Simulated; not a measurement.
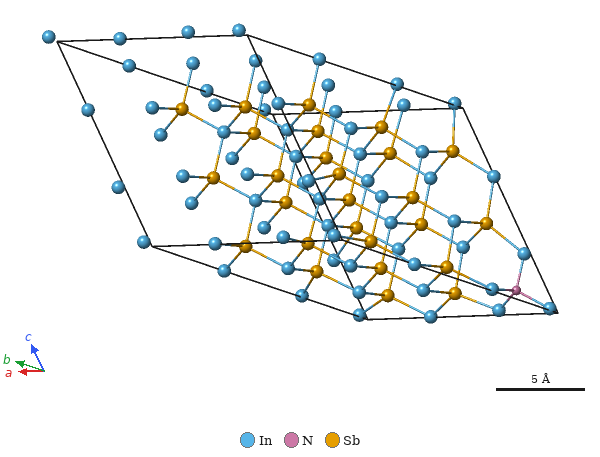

The structure (ball-and-stick view of the cell of the calculation, seen at an oblique angle). Near neighbours in the crystal (not all of them lie inside the picture): In has 1 N at 2.24 Å and 3 Sb at 2.89 to 2.90 Å; In has 4 Sb at 2.81 to 2.86 Å; N has 4 In at 2.24 Å; Sb has 4 In at 2.81 to 2.90 Å.

## Single-point calculation of In₂₇Sb₂₆N (charge +1) (part 1 of 2)

In₂₇Sb₂₆N (defect cell, 54 atoms in the cell, total charge +1), computed with DFT PBE, scalar-relativistic, plane waves, PAW, spin-polarised.

The structure derives from an entry of the Crystallography Open Database.

What the program printed:
```
Engine: dft, aarch64-unknown-linux-gnu
Pseudopotentials: kind: paw
Pseudopotential: In, paw, valence charge 13, recommended cutoff 420 eV (normal), In.paw
Pseudopotential: N, paw, valence charge 5, recommended cutoff 420 eV (normal), N.paw
Pseudopotential: Sb, paw, valence charge 15, recommended cutoff 420 eV (normal), Sb.paw
Functional definition: PBE
  parameter kappa = 0.804
  parameter beta = 0.06672455060314922
  exchange = pbe_x(kappa = kappa, mu = beta*pi^2/3)
  correlation = pbe_c(beta = beta)
Crystal: 54 atoms, lattice volume = 1835.130 Å³
Basis set: ecut = 420 eV, 35749 PW (Γ), exchange–correlation on 192×192×192 points (8 copies of the dense FFT grid, shifted against one another)
Bands: 448, of which v1, the nominal top of the filled ones, is band 373 counted from 1 (372 counted from 0)
Symmetry: 1 space group operations
Space group: P1 (ITA 1), of the structure as read, at distance tolerance 1.2e-4 Å
Magnetic group: BNS 1.1 (UNI 1), of the structure as read, at distance tolerance 1.2e-4 Å
k-points: 1
Non-local potential: In, projectors of the file, l = 0: 2, l = 1: 2, l = 2: 2, l = 3: 2
Non-local potential: N, projectors of the file, l = 0: 2, l = 1: 2, l = 2: 1
Non-local potential: Sb, projectors of the file, l = 0: 2, l = 1: 2, l = 2: 2, l = 3: 2
PAW form: soft (Blöchl's): semilocal exchange-correlation on the pseudo side does not see the compensation charge
PAW one-centre angular grid: In, 590 points (default); XC on 64 Gauss nodes
PAW one-centre angular grid: N, 110 points (default); XC on 64 Gauss nodes
PAW one-centre angular grid: Sb, 590 points (default); XC on 64 Gauss nodes
Initial density: superposition of atomic densities (chi_scale 0.1, normalization cell, long waves kept (reshape's long-wave potential 0.33 eV rms))
Starting moments: Σ|m| = 1 μB on 5 of 54 sites
Initial wavefunctions: pseudopotential atomic-orbital guess
Functional: x = pbe(κ = 0.804, μ = 0.2195149727645171), c = pbe(β = 0.06672455060314922)
SCF iter   1: F=—  HF=-320127.782102 eV  |F-HF|=—  |Δ(HF+E_count)|=         —  Δρ=1.37e-2 (↑1.37e-2 ↓1.30e-2)  dr2=2.91e1  dr2_m=9.71e-2  M=0.499 μB ∫|m|=0.515 μB  β_m=0.30  ethr=3.10e-3  ⟨swp⟩=6.0  Hψ=3554  notcnv=0  defer=38
preconditioner: auto → Kerker (q_TF=auto, 2.348 Å⁻¹)  [metal: Δε(μ)=0.005 eV  Ē_g=12.891 eV  σ=0.050 eV  W_gap=0.05  n_scr=410 (ndim 8)  ℏωp=19.1 eV  f_vac=0.016  D(μ)=65.73/eV (n_scr^D=530)]
spin=Collinear: Kerker preconditioning applied to the charge; magnetization (m = ρ↑ − ρ↓) channel mixes plain (no charge-response kernel on spin).
SCF iter   2: F=—  HF=-320125.743633 eV  |F-HF|=—  |Δ(HF+E_count)|=    2.04e0  Δρ=1.06e-2 (↑1.06e-2 ↓1.03e-2)  dr2=1.82e1  dr2_m=5.20e-2  M=0.363 μB ∫|m|=0.388 μB  β_m=0.30  ethr=3.10e-3  ⟨swp⟩=1.0  Hψ=1032  notcnv=0  defer=44
SCF iter   3: F=—  HF=-320122.726087 eV  |F-HF|=—  |Δ(HF+E_count)|=    3.02e0  Δρ=3.52e-3 (↑3.16e-3 ↓3.52e-3)  dr2=2.76e0  dr2_m=2.79e-2  M=0.269 μB ∫|m|=0.298 μB  β_m=0.30  ethr=2.45e-3  ⟨swp⟩=2.0  Hψ=978  notcnv=0  defer=52
SCF iter   4: F=—  HF=-320122.500867 eV  |F-HF|=—  |Δ(HF+E_count)|=   2.25e-1  Δρ=2.47e-3 (↑2.33e-3 ↓2.47e-3)  dr2=1.28e0  dr2_m=1.47e-2  M=0.250 μB ∫|m|=0.269 μB  β_m=0.30  ethr=3.70e-4  ⟨swp⟩=2.0  Hψ=1092  notcnv=0  defer=132
SCF iter   5: F=—  HF=-320122.536875 eV  |F-HF|=—  |Δ(HF+E_count)|=   3.60e-2  Δρ=2.03e-3 (↑2.03e-3 ↓1.62e-3)  dr2=3.17e-1  dr2_m=7.80e-3  M=0.229 μB ∫|m|=0.252 μB  β_m=0.30  ethr=1.72e-4  ⟨swp⟩=2.0  Hψ=1268  notcnv=0  defer=132
SCF iter   6: F=—  HF=-320122.552751 eV  |F-HF|=—  |Δ(HF+E_count)|=   1.59e-2  Δρ=1.06e-3 (↑1.06e-3 ↓9.04e-4)  dr2=9.32e-2  dr2_m=4.18e-3  M=0.215 μB ∫|m|=0.237 μB  β_m=0.30  ethr=4.25e-5  ⟨swp⟩=2.0  Hψ=886  notcnv=0  defer=132
SCF iter   7: F=—  HF=-320122.551353 eV  |F-HF|=—  |Δ(HF+E_count)|=   1.40e-3  Δρ=6.13e-4 (↑5.05e-4 ↓6.13e-4)  dr2=2.02e-2  dr2_m=2.27e-3  M=0.204 μB ∫|m|=0.224 μB  β_m=0.30  ethr=1.25e-5  ⟨swp⟩=2.0  Hψ=1262  notcnv=0  defer=132
Mixer restart at iter 7: flushing history
spin-set hold released at iteration 7 (site moments contracting): the magnetisation degrees of freedom join the quasi-Newton model from the next iteration; the mixer history was flushed
SCF iter   8: F=—  HF=-320122.555955 eV  |F-HF|=—  |Δ(HF+E_count)|=   4.60e-3  Δρ=4.63e-4 (↑4.03e-4 ↓4.63e-4)  dr2=1.62e-2  dr2_m=1.25e-3  M=0.195 μB ∫|m|=0.213 μB  β_m=0.65  ethr=2.71e-6  ⟨swp⟩=1.5  Hψ=767  notcnv=0  defer=132
SCF iter   9: F=—  HF=-320122.563089 eV  |F-HF|=—  |Δ(HF+E_count)|=   7.13e-3  Δρ=1.44e-4 (↑9.94e-5 ↓1.44e-4)  dr2=5.84e-3  dr2_m=2.66e-5  M=0.156 μB ∫|m|=0.167 μB  β_m=0.72  ethr=2.17e-6  ⟨swp⟩=2.0  Hψ=1117  notcnv=0  defer=132
SCF iter  10: F=—  HF=-320122.563608 eV  |F-HF|=—  |Δ(HF+E_count)|=   5.20e-4  Δρ=1.02e-4 (↑1.02e-4 ↓9.03e-5)  dr2=4.23e-3  dr2_m=6.51e-6  M=0.135 μB ∫|m|=0.142 μB  β_m=0.78  ethr=7.84e-7  ⟨swp⟩=2.0  Hψ=1252  notcnv=0  defer=132
SCF iter  11: F=—  HF=-320122.563715 eV  |F-HF|=—  |Δ(HF+E_count)|=   1.06e-4  Δρ=4.21e-5 (↑4.21e-5 ↓3.31e-5)  dr2=7.71e-4  dr2_m=4.04e-6  M=0.095 μB ∫|m|=0.099 μB  β_m=0.78  ethr=5.67e-7  ⟨swp⟩=2.0  Hψ=1117  notcnv=0  defer=132
SCF iter  12: F=—  HF=-320122.563768 eV  |F-HF|=—  |Δ(HF+E_count)|=   5.31e-5  Δρ=3.07e-5 (↑1.89e-5 ↓3.07e-5)  dr2=1.47e-4  dr2_m=4.11e-6  M=0.067 μB ∫|m|=0.070 μB  β_m=0.89  ethr=1.04e-7  ⟨swp⟩=2.0  Hψ=1252  notcnv=0  defer=132
SCF iter  13: F=—  HF=-320122.563810 eV  |F-HF|=—  |Δ(HF+E_count)|=   4.19e-5  Δρ=7.67e-6 (↑4.99e-6 ↓7.67e-6)  dr2=7.39e-6  dr2_m=2.69e-7  M=0.048 μB ∫|m|=0.050 μB  β_m=0.95  ethr=1.97e-8  ⟨swp⟩=2.0  Hψ=1252  notcnv=0  defer=132
SCF iter  14: F=—  HF=-320122.562869 eV  |F-HF|=—  |Δ(HF+E_count)|=   9.41e-4  Δρ=4.05e-6 (↑3.70e-6 ↓4.05e-6)  dr2=1.51e-6  dr2_m=1.69e-7  M=0.039 μB ∫|m|=0.041 μB  β_m=0.97  ethr=9.93e-10  ⟨swp⟩=2.0  Hψ=1384  notcnv=0  defer=132
SCF iter  15: F=—  HF=-320122.562870 eV  |F-HF|=—  |Δ(HF+E_count)|=   1.66e-6  Δρ=2.80e-6 (↑2.61e-6 ↓2.80e-6)  dr2=4.78e-7  dr2_m=1.03e-7  M=0.030 μB ∫|m|=0.032 μB  β_m=0.99  ethr=2.03e-10  ⟨swp⟩=2.0  Hψ=1247  notcnv=0  defer=132
SCF iter  16: F=-320122.562871 eV  HF=-320122.562871 eV  |F-HF|=4.89e-8  |Δ(HF+E_count)|=   8.58e-7  Δρ=1.70e-6 (↑1.70e-6 ↓1.68e-6)  dr2=7.60e-8  dr2_m=4.03e-8  M=0.019 μB ∫|m|=0.020 μB  ethr=1.34e-11  ⟨swp⟩=15.0  Hψ=5189  notcnv=0
SCF 1 converged in 16 iterations: F = -320122.562871 eV  dr2 = 7.60e-8
  greatest PAW one-centre occupation: 0.995 electrons in one spin orbital (limit 2), on the Sb atom at site 34 (counted from 0), in its partial waves of l = 2
```

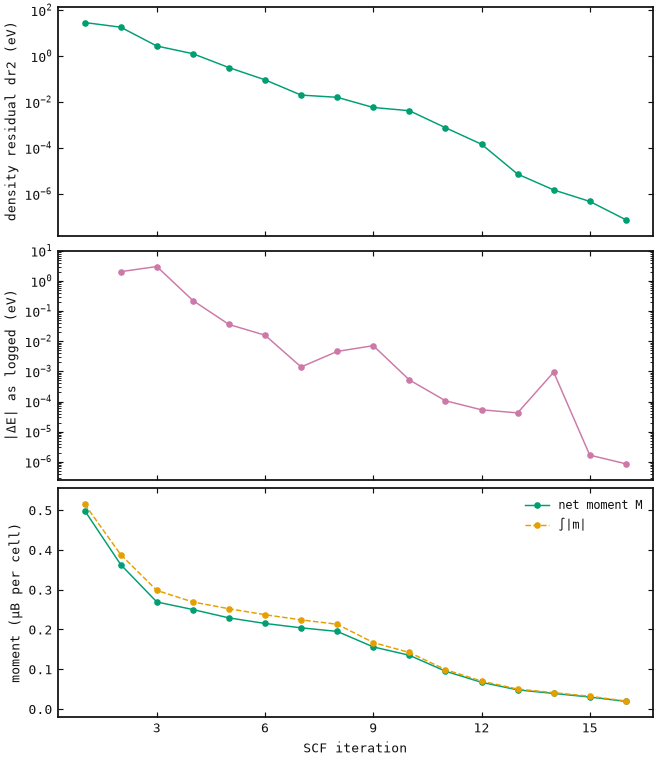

Convergence of the self-consistent field: density residual dr2, size of the energy change and magnetic moment against the SCF iteration. The residual falls at every step. The net moment goes from 0.5 to 0.0 μB per cell, and ∫|m| falls to zero.

```
SCF converged after 16 iterations
Magnetization: 0.0194 μB (372.5097 up, 372.4903 down)
Absolute magnetization: 0.0204 μB (∫|ρ↑−ρ↓|, with the PAW one-centre terms)
Spin contamination: 0.0000 ħ² per cell (⟨S²⟩ above its minimum at these occupations)
Per-site moments (μB) at R_I (Å): [(1.0452291101697061e-5, 0.9249210892521278), (1.0394635817287618e-5, 0.925065637063706), (1.9185125004269373e-5, 1.1641976429528675), (1.048901443606076e-5, 0.924680989930856), (5.873169987718705e-5, 1.1594795208868862), (5.8442290013571115e-5, 1.1593766957792224), (1.933743380198425e-5, 1.1639161565172633), (5.855057307717198e-5, 1.159379742884008), (1.9146841991300696e-5, 1.1640999136984929), (1.0366017503711813e-5, 0.9259061583518058), (5.875697854567842e-5, 1.1591564492043438), (5.9066337354383035e-5, 1.1608098873490755), (5.9206738240610504e-5, 1.1599127355781245), (7.140897095568149e-5, 1.1596225376358715), (5.871544153163316e-5, 1.159929372338029), (5.907952943752738e-5, 1.1604530885368356), (5.8869053290605254e-5, 1.1597164298444165), (6.144322495488805e-5, 1.1629828892920335), (1.9697666498753023e-5, 1.1637434227251744), (5.8642260099917636e-5, 1.1595352539002122), (1.944859504722661e-5, 1.1639658924797045), (5.9034109990857606e-5, 1.1597601220168539), (5.853882685859554e-5, 1.159450918277589), (6.110611261019139e-5, 1.1613491135411667), (1.9535767245329978e-5, 1.1639401355350143), (6.114079676325413e-5, 1.1609211770021652), (6.104530440195881e-5, 1.1616724237094214), (0.00030451634814944694, 0.924680989930856), (0.0003143588991336461, 1.1594795208868862), (0.0003149566938225096, 1.1609490863386827), (0.0003146161668109035, 1.1607539488450236), (0.0003689970624916914, 1.161548255835815), (0.00031445999153033923, 1.1593766957792224), (0.0003131870708674173, 1.159379742884008), (0.00031561960408861485, 1.1610361164591994), (0.0003226629064866939, 1.16338544539587), (0.0003142427661354913, 1.1591564492043438), (0.000367290741122617, 1.1600109228636761), (0.0003147523374199157, 1.159929372338029), (0.00036671002748611486, 1.1596225376358715), (0.00036792793482714277, 1.1604268299612233), (0.00040200832088536903, 1.1635881585935162), (0.0003142931546530937, 1.1597164298444165), (0.0004012062614860483, 1.1629828892920335), (0.0004028825624363016, 1.1644163250920316), (0.0003135531735906788, 1.1595352539002122), (0.00031377386959624445, 1.159450918277589), (0.0003209978941553364, 1.1613491135411667), (0.0003141770925157627, 1.1597601220168539), (0.00040162761632133153, 1.1633751391199636), (0.00040172666415299446, 1.1637522433545264), (0.00032031129083960033, 1.1609211770021652), (0.00040101715427664266, 1.1631221901221263), (0.0003214073858162826, 1.1616724237094214)]
Free energy (F): -320122.562871 eV
Harris-Foulkes:  -320122.562871 eV  (|F-HF|=4.89e-8)
Internal energy: -320122.478626 eV  (E = F + TS)
E sigma→0 (E₀):  -320122.520748 eV
Entropy (-TS):   -0.084246 eV (-1.560 meV/atom)
Fermi energy:    7.257346 eV
--- Per-component energies (eV) ---
  E_band       = -6884.517946
  E_kinetic    = 12093.723507
  E_local      = -85050.715317  (includes V_loc(G=0)·N_el)
  E_nonlocal   = 19400.304097
  E_hartree    = 36532.612853
  E_xc         = -9456.455798
  E_vxc        = -5240.444553  (∫ρ·V_xc dr)
  E_paw        = -231316.425300  (= ΣΔE_a)
  E_vpaw       = -21152.594114  (= ΣTr[D̂ρ^β])
  E_aug_tail   = 0.000739  (compensation charges beyond the density's cutoff)
  E_ewald      = -62325.523406
  E_smearing   = -0.084246  (= −TS)
  E_closure    = -0.000000  (closes the sum)
  E_deformation_potential = 12.478408  (in the stress; not in F)
  Σ components = -320122.562871   (vs F -320122.562871, Δ=0.00e0)
--- Forces (eV/Å), atoms counted from 1 ---
  atom   1  In     0.01998182     0.00510236     0.01748919
  atom   2  In    -0.02113136    -0.01314803     0.01445919
  atom   3  In     0.00020141    -0.00618126     0.03615423
  atom   4  In    -0.00739225     0.01966385    -0.01376805
  atom   5  In    -0.01661926    -0.01736541     0.00035850
  atom   6  In    -0.00903650     0.01211484    -0.00948268
  atom   7  In     0.01470026     0.04128433     0.00694927
  atom   8  In     0.01319909     0.00287600     0.01549715
  atom   9  In    -0.03637285     0.00161019    -0.01592692
  atom  10  In     0.01838204    -0.01754832    -0.01891591
  atom  11  In     0.01671398    -0.01248967     0.00090607
  atom  12  In     0.02513647     0.01012098    -0.00303901
  atom  13  In     0.00561492    -0.00929481    -0.02321956
  atom  14  In     0.00399359    -0.00085108    -0.00239302
  atom  15  In     0.00012468     0.00134702    -0.01859137
  atom  16  In     0.01424614     0.01317108    -0.00369940
  atom  17  In     0.01460257    -0.02456361     0.00285093
  atom  18  In     0.01118346    -0.00109366    -0.00479459
  atom  19  In     0.04446886    -0.00756080    -0.01446579
  atom  20  In     0.00236097    -0.00241400     0.01242023
  atom  21  In     0.00383224    -0.04179518     0.00248671
  atom  22  In    -0.00379120     0.01471857    -0.00692415
  atom  23  In    -0.00712361    -0.01161723    -0.00429597
  atom  24  In     0.00169489    -0.00608611    -0.00466138
  atom  25  In     0.00340601    -0.00230336    -0.04375891
  atom  26  In     0.00920786    -0.00543914    -0.00314006
  atom  27  In     0.00411911     0.00163726    -0.00648694
  atom  28  N     -0.01210108     0.01485363     0.00348608
  atom  29  Sb     0.01617981     0.02916135    -0.01269814
  atom  30  Sb    -0.02432628    -0.03134421    -0.00981104
  atom  31  Sb     0.02296111    -0.00991516     0.02364747
  atom  32  Sb    -0.00895703     0.01130881     0.00625457
  atom  33  Sb     0.01724657    -0.01601242     0.02948070
  atom  34  Sb    -0.02051122    -0.02205523    -0.01904533
  atom  35  Sb     0.00407074     0.02543488    -0.02322083
  atom  36  Sb    -0.01376780     0.01699801     0.01496908
  atom  37  Sb    -0.02591378     0.02923206     0.03643419
  atom  38  Sb     0.00015013    -0.00278551     0.00091892
  atom  39  Sb    -0.03235216     0.02073774     0.02529850
  atom  40  Sb    -0.00152098     0.00616011     0.00237116
  atom  41  Sb    -0.00429284    -0.00469944     0.00428708
  atom  42  Sb    -0.00850600     0.00227934     0.03662860
  atom  43  Sb    -0.03086538     0.02687520     0.02279733
  atom  44  Sb    -0.00601722     0.03737862     0.01486395
  atom  45  Sb    -0.04407084    -0.00362659    -0.01012632
  atom  46  Sb    -0.01876654    -0.02916902    -0.02306643
  atom  47  Sb     0.02082342     0.01408224    -0.03045842
  atom  48  Sb     0.00259952    -0.01592566     0.01277086
  atom  49  Sb     0.02485811    -0.02322426     0.01497094
  atom  50  Sb     0.03286537     0.01212656    -0.00926550
  atom  51  Sb     0.00532943    -0.03809478     0.01946377
  atom  52  Sb     0.01184309     0.01180442    -0.00322080
  atom  53  Sb    -0.01165249    -0.00204365    -0.03390280
  atom  54  Sb    -0.02100767    -0.00343258    -0.00583634
  max |Σ_I F_I| component: 1.32e-6 eV/Å
--- Band table (eV) ---
```

Cost: the run behind this (54 atoms in its input) took 3 min of wall time on 8 threads of Arm Neoverse N1, with a peak memory of 4.5 GiB. Launch command: `dft run input.yaml --threads 8 --pin off --max-ram 16384MiB --backend cpu --events-out ev --progress --plain --runs-dir out`. The host was shared, so the time is rough. The program was a development build.
